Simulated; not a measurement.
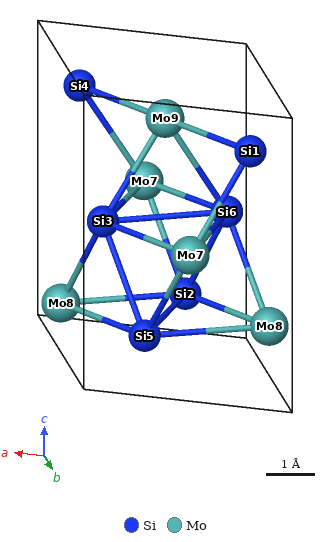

The structure (ball-and-stick view of the cell of the calculation, seen at an oblique angle; atoms are numbered from 1 in the order of the input). An atom can appear more than once, as a periodic image. Near neighbours in the periodic cell (some may lie outside the picture): Si has 5 Mo at 2.51 to 2.73 Å and 5 Si at 2.55 to 2.66 Å; Mo has 10 Si at 2.51 to 2.73 Å.

**Mending a single-point calculation on MoSi₂**

System: MoSi₂ (9 atoms in the cell).
Method of the first run: DFT, PBEsol, plane waves, PAW.

The structure derives from a Materials Project entry. Text and figures count atoms from 1; the logs count them from 0 in places.

## The input, the first run
```yaml
crystal:
  lattice:
    - [4.5744403909, 0.0, 0.0]
    - [-2.2872201955, 3.9615815866, 0.0]
    - [0.0, 0.0, 6.5665572496]
  atoms:
    - { symbol: SIx, position: [0.1641680652, 0.8358319348, 0.8333333333] }
    - { symbol: Si, position: [0.3283361304, 0.1641680652, 0.1666666667] }
    - { symbol: Si, position: [0.8358319348, 0.6716638696, 0.5] }
    - { symbol: Si, position: [0.8358319348, 0.1641680652, 0.8333333333] }
    - { symbol: Si, position: [0.6716638696, 0.8358319348, 0.1666666667] }
    - { symbol: Si, position: [0.1641680652, 0.3283361304, 0.5] }
    - { symbol: Mo, position: [0.4934667748, 0.0178491031, 0.5] }
    - { symbol: Mo, position: [0.0, 0.5, 0.1666666667] }
    - { symbol: Mo, position: [0.5, 0.5, 0.8333333333] }
basis:
  ecutwfc: 420
kpoints:
  mp_grid: { grid: [12, 12, 6] }
hamiltonian:
  xc: pbesol
scf:
  occupations: { method: gaussian, width: 0.15 }
  max_iter: 50
output:
  forces: true
  eigenvalues: true
  stress: true
```

Launched with:
```bash
dft run input.yaml --threads 2 --pin off --max-ram 5120MiB --backend cpu --events-out ev --progress --plain --runs-dir out
```

Hardware: 2 threads of Intel Xeon @ 2.50GHz (Skylake/Cascade Lake), 189 GiB of memory available, shared host.

## Output (the first run)
```
Error: YAML parse error: error: line 7 column 17: `SIx` is not an element symbol (H … Og, case-exact)
 --> <input>:7:17
  |
5 |     - [0.0, 0.0, 6.5665572496]
6 |   atoms:
7 |     - { symbol: SIx, position: [0.1641680652, 0.8358319348, 0.8333333333] }
  |                 ^ `SIx` is not an element symbol (H … Og, case-exact)
8 |     - { symbol: Si, position: [0.3283361304, 0.1641680652, 0.1666666667] }
9 |     - { symbol: Si, position: [0.8358319348, 0.6716638696, 0.5] }
  |
```

Question: Diagnose this run and give a change of the input that cures it.

Answer: The input was spoiled on purpose: an unknown element (`crystal.atoms[0].symbol`). The program refused the input: “YAML parse error: error: line 7 column 17: `SIx` is not an element symbol (H … Og, case-exact) --> <input>:7:17 | 5 | - [0.0, 0.0, 6.5665572496] 6 | atoms: 7 | - { symbol: SIx, position: [0.1641680652, 0.8358319348, 0.8333333333] } | ^ `SIx` is not an element symbol (H … Og, case-exact) 8 | - { symbol: Si, position: …”

A run of the same system that converges differs from this input as follows (lines with − go, lines with + come):
```diff
-    - { symbol: SIx, position: [0.1641680652, 0.8358319348, 0.8333333333] }
+    - { symbol: Si, position: [0.1641680652, 0.8358319348, 0.8333333333] }
-  max_iter: 50
```

## Output, shortened to warnings, some set-up lines, iterations and results (the second run)
```
Basis set: ecut = 420 eV, 2331 PW (Γ), exchange–correlation on 64×64×90 points (8 copies of the dense FFT grid, shifted against one another)
Symmetry: 1 space group operations
k-points: 436 of 864 (time reversal used)
Initial density: superposition of atomic densities (neutral atoms: chi_scale 0, normalization atom), corrected by the library's trained network
[...]
SCF iter   1: F=—  HF=-18426.468179 eV  |F-HF|=—  |Δ(HF+E_count)|=         —  Δρ=6.63e-3  dr2=4.35e-2  ethr=1.77e-3  ⟨swp⟩=6.8  Hψ=76911  notcnv=0
SCF iter   2: F=—  HF=-18426.464935 eV  |F-HF|=—  |Δ(HF+E_count)|=   3.24e-3  Δρ=3.56e-3  dr2=1.02e-2  ethr=6.59e-5  ⟨swp⟩=1.2  Hψ=21867  notcnv=0  defer=1
SCF iter   3: F=—  HF=-18426.463560 eV  |F-HF|=—  |Δ(HF+E_count)|=   1.38e-3  Δρ=4.76e-4  dr2=3.23e-4  ethr=1.55e-5  ⟨swp⟩=2.7  Hψ=25370  notcnv=0  defer=1
SCF iter   4: F=—  HF=-18426.463504 eV  |F-HF|=—  |Δ(HF+E_count)|=   5.59e-5  Δρ=8.36e-5  dr2=7.63e-6  ethr=4.90e-7  ⟨swp⟩=2.3  Hψ=24665  notcnv=0  defer=1
SCF iter   5: F=—  HF=-18426.463416 eV  |F-HF|=—  |Δ(HF+E_count)|=   8.71e-5  Δρ=1.19e-5  dr2=1.48e-7  ethr=1.16e-8  ⟨swp⟩=2.0  Hψ=25786  notcnv=0  defer=1
SCF iter   6: F=-18426.463416 eV  HF=-18426.463416 eV  |F-HF|=2.24e-9  |Δ(HF+E_count)|=   2.36e-8  Δρ=1.96e-6  dr2=4.58e-9  ethr=1.52e-10  ⟨swp⟩=9.2  Hψ=77206  notcnv=0
SCF 1 converged in 6 iterations: F = -18426.463416 eV  dr2 = 4.58e-9
SCF converged after 6 iterations
Free energy (F): -18426.463416 eV
Harris-Foulkes:  -18426.463416 eV  (|F-HF|=2.24e-9)
Internal energy: -18426.461056 eV  (E = F + TS)
E sigma→0 (E₀):  -18426.462236 eV
Entropy (-TS):   -0.002360 eV (-0.262 meV/atom)
Fermi energy:    16.704678 eV
--- Per-component energies (eV) ---
  E_band       = -124.718743
  E_kinetic    = 1598.947206
  E_local      = -3419.710928  (includes V_loc(G=0)·N_el)
  E_nonlocal   = 585.537204
  E_hartree    = 1274.810716
  E_xc         = -891.509549
  E_vxc        = -987.879332  (∫ρ·V_xc dr)
  E_paw        = -12425.653216  (= ΣΔE_a)
  E_vpaw       = -451.234836  (= ΣTr[D̂ρ^β])
  E_aug_tail   = 0.000106  (compensation charges beyond the density's cutoff)
  E_ewald      = -5149.699857
  E_core_change = 0.817262  (= ΣΔE_core)
  E_smearing   = -0.002360  (= −TS)
  E_closure    = -0.000000  (closes the sum)
  Σ components = -18426.463416   (vs F -18426.463416, Δ=0.00e0)
--- Forces (eV/Å), atoms counted from 1 ---
  atom   1  Si    -0.06208698     0.03123653     0.05765625
  atom   2  Si    -0.11701152     0.07331833    -0.17370142
  atom   3  Si    -0.21962589     0.22665782     0.08073416
  atom   4  Si    -0.07182935     0.03290810    -0.05126403
  atom   5  Si    -0.11275806     0.06855751     0.13032661
  atom   6  Si    -0.34688559     0.23507151    -0.08450532
  atom   7  Mo     1.29140684    -1.19094659    -0.00984276
  atom   8  Mo    -0.08745455     0.21417686    -0.00113543
  atom   9  Mo    -0.27374716     0.30901826     0.05173159
  max |Σ_I F_I| component: 7.75e-6 eV/Å
--- Stress (GPa, compression-positive) ---
        0.454586      -0.181543      -0.201422
       -0.181543       0.332610       0.130602
       -0.201422       0.130602       0.267215
  P = ⅓ Tr σ = 0.3515 GPa (3.515 kbar)
```

## The two runs side by side

```csv
quantity,the first run,the second run
outcome,refused,converged
free energy per atom (eV),–,−2047.3848
gap on the mesh (eV),–,0.00
pressure (GPa),–,0.35
volume per atom (Å³),–,13.22
largest force (eV/Å),–,1.757
SCF iterations,–,6
irreducible k-points,–,436
plane waves at Γ,–,2331
```
